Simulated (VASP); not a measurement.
```cif
data_structure
_symmetry_space_group_name_H-M 'P 1'
_symmetry_Int_Tables_number 1
_cell_length_a 6.3235
_cell_length_b 6.3235
_cell_length_c 6.3235
_cell_angle_alpha 90.000
_cell_angle_beta 90.000
_cell_angle_gamma 90.000
_cell_volume 252.86
loop_
_atom_site_label
_atom_site_type_symbol
_atom_site_fract_x
_atom_site_fract_y
_atom_site_fract_z
_atom_site_occupancy
Mg1 Mg 0.25000 0.25000 0.25000 1
Mg2 Mg 0.75000 0.75000 0.25000 1
Mg3 Mg 0.75000 0.25000 0.75000 1
Mg4 Mg 0.25000 0.75000 0.75000 1
Mg5 Mg 0.75000 0.25000 0.25000 1
Mg6 Mg 0.25000 0.75000 0.25000 1
Mg7 Mg 0.25000 0.25000 0.75000 1
Mg8 Mg 0.75000 0.75000 0.75000 1
Si1 Si 0.00000 0.00000 0.00000 1
Si2 Si 0.50000 0.50000 0.00000 1
Si3 Si 0.50000 0.00000 0.50000 1
Si4 Si 0.00000 0.50000 0.50000 1
```

Space group Fm-3m; a structure from a database of computed crystals, not necessarily the ambient phase.

The calculation used VASP, Kohn-Sham DFT of a periodic cell, PBEsol, VASP PAW PBE potentials, recommended.

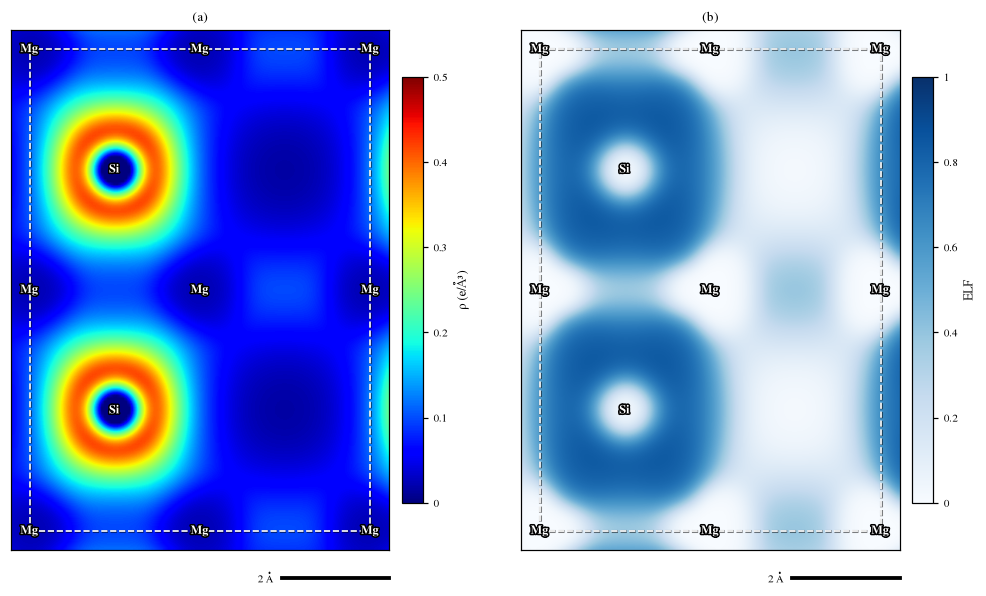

Mg$_{2}$Si. (a) valence charge density (pseudo); (b) ELF on the (101) plane of the conventional cell.

In a PAW calculation such maps are meaningful between the atoms, not at the nuclei.

Question: Read the bonding off the picture.

Answer:
- Atoms in the plane: Mg and Si.
- Mg–Si (2.74 Å): ρ at the midpoint is about 0.23 e/Å³; the ELF peaks at about 0.85 in the valence shell of Si, 1.2 Å from its nucleus, and is about 0.80 at the midpoint.
- Between the atoms the lowest density in this plane is 0.02 e/Å³.

Cost: the PBEsol single point behind this (3 atoms in its input) took 54 s of wall time on one MPI rank of Intel Xeon Platinum 8259CL (Skylake/Cascade Lake). The command was `mpirun -np 1 vasp_std > vasp.out`. The host was shared, so the time is rough.
